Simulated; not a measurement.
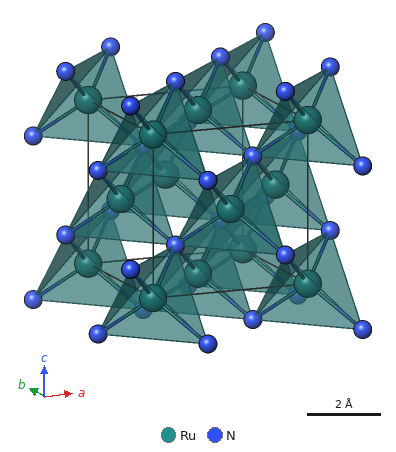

Crystalline RuN (set up in F-43m) (coarse preliminary run), before the relaxation. A polyhedral model of the conventional cell (4 times the calculation's cell), seen slightly off an axis. Lengths and directions refer to the drawn axes.

Case: the second end member.

All numbers below come from DFT PBE, scalar-relativistic, plane waves, PAW.

Input
```yaml
crystal:
  lattice:
    - [0.0, 2.3031384134, 2.3031384134]
    - [2.3031384134, 0.0, 2.3031384134]
    - [2.3031384134, 2.3031384134, 0.0]
  atoms:
    - { symbol: Ru, position: [0.0, 0.0, 0.0] }
    - { symbol: "N", position: [0.75, 0.75, 0.75] }
basis:
  ecutwfc: 420
kpoints:
  mp_grid: { grid: [8, 8, 8] }
hamiltonian:
  xc: pbe
scf:
  occupations: { method: gaussian, width: 0.1 }
output:
  forces: true
  stress: true
  eigenvalues: true
relax:
  adjacent_minimum: "off"
  f_tol: 0.05
  max_steps: 80
  cell: { stress_tol: 0.5 }
```

Run as
```bash
dft run input.yaml --threads 2 --pin off --max-ram 5120MiB --backend cpu --events-out ev --progress --plain --runs-dir out
```

> Predict the outcome.

After 2 accepted moves (3 points after the start) the energy has fallen by 14.5 meV per atom. All forces vanish by symmetry, so only the cell relaxes. The pressure goes from −9.44 to −0.07 GPa. The SCF was repeated once at an unchanged geometry on a basis and grid sized afresh for the cell, which shifted the energy by 1.1 meV per atom at most. No atom moves by more than 0.005 Å relative to the cell. Cell: a = b = c 4.606 → 4.546 Å (−1.3 %). Volume −3.8 %. Among the contacts that change: Ru1–N2 1.995 → 1.969 Å. The space group stays F-43m (No. 216). The run took 2.1 s on 2 threads of Intel(R) Xeon(R) 6975P-C (Granite Rapids), with other jobs on the host, peak memory 0.32 GiB.

After the run, drawn alike:

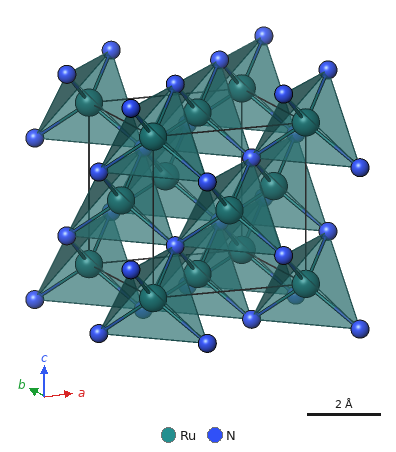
